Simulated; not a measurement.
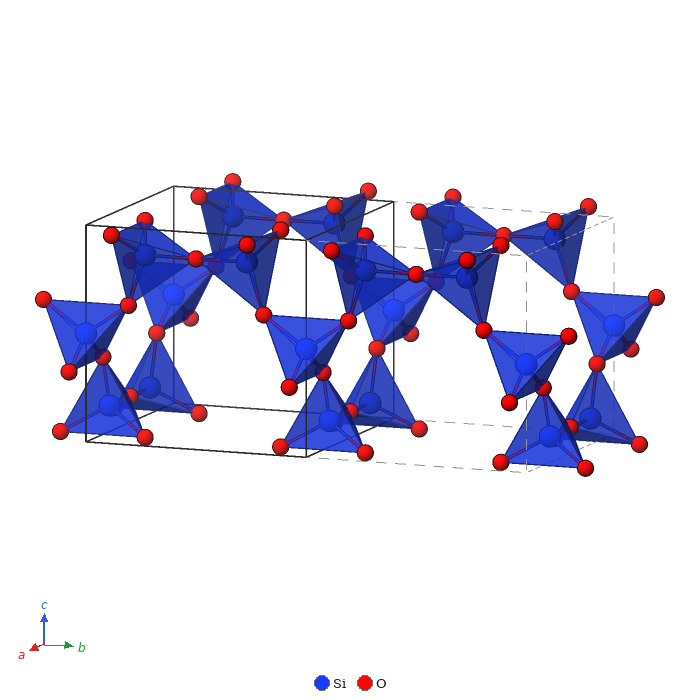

Polyhedra are drawn about Si (bonds: O–Si below 1.8 Å); other atoms are plain spheres.

SiO2 (space group P-4m2, No. 115): coordinates from a relaxation with the program, DFT, PBE, plane waves, PAW.

Q: What figure surrounds each Si atom, and what does it share with the other drawn polyhedra?

A: Si(1d): SiO4 tetrahedron, sharing corners with four neighbours; Si(4j): SiO4 tetrahedron, sharing corners with four neighbours.

Q: What is the connectivity of the polyhedra: isolated, groups, chains, layers or framework?

A: They form a three-dimensional framework of corner-sharing tetrahedra.

Q: Give the Qⁿ label of each tetrahedral site (n: corners shared with another such tetrahedron).

A: Qⁿ labels: Si(1d) Q⁴; Si(4j) Q⁴.

Timing: the PBE relaxation behind this (15 atoms in its input) took 14 s on one NVIDIA H100 GPU, with 2 threads of AMD EPYC 7R13 (Zen 3). The host was shared with other jobs. The program was a development build.
